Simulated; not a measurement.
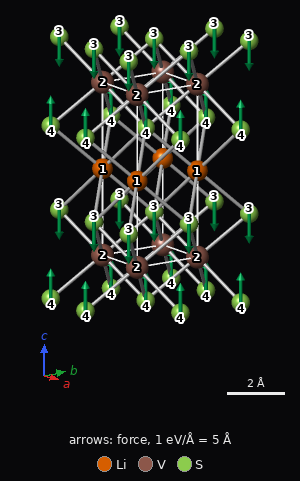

Starting geometry of crystalline LiVS$_{2}$ (set up in P-3m1) with the computed forces as green arrows. The picture is a ball-and-stick view of the cell of the calculation, seen slightly off an axis.

These are results of an electronic-structure code, DFT PBE, scalar-relativistic, plane waves, PAW, not measurements. (plane-wave cutoff 420 eV; k-point mesh 15 × 15 × 8; occupations gaussian; smearing width 0.1 eV; collinear spin; cell and atoms relaxed; force threshold 0.005 eV/Å; at most 80 steps)

Q: Is this structure relaxed? If not, where do the atoms go?

A: It isn't relaxed: the largest force vector, on S atoms, is 0.21 eV/Å. The atoms end up moving mostly along the starting forces (cosine between the two patterns 1.00). The largest moves relative to the cell, 0.032 Å, are those of S3 and S4. S4 goes along +c. Li and V stay in place. Cell: a = b 3.380 → 3.479 Å (+2.9 %), c 6.138 → 6.048 Å (−1.5 %). Volume +4.4 %. Near-neighbour distances that change, for instance: Li1–S3 2.541 → 2.590 Å, V2–S3 2.427 → 2.442 Å. Bond angles that change, for instance: S3–V2–S4 91.7° → 89.2°, V2–S3–V2 88.3° → 90.8°, S3–V2–S3 88.3° → 90.8°. The space group stays P-3m1 (No. 164). After 4 accepted moves (5 points after the start) the energy has fallen by 11.6 meV per atom. The largest force component goes from 0.21 to 0.00032 eV/Å. Pressure: 1.68 GPa at the start and 0.01 GPa at the end. The SCF was repeated once at an unchanged geometry on a basis and grid sized afresh for the cell, which shifted the energy by 0.1 meV per atom at most.

The PBE cell relaxation behind this (4 atoms in its input) took 2.5 min of wall time on one thread of Arm Neoverse V2. Command: `dft run input.yaml --threads 1 --pin off --max-ram 2560MiB --backend cpu --events-out ev --progress --plain --runs-dir out`. The host was shared, so the time is rough. The program was a development build.
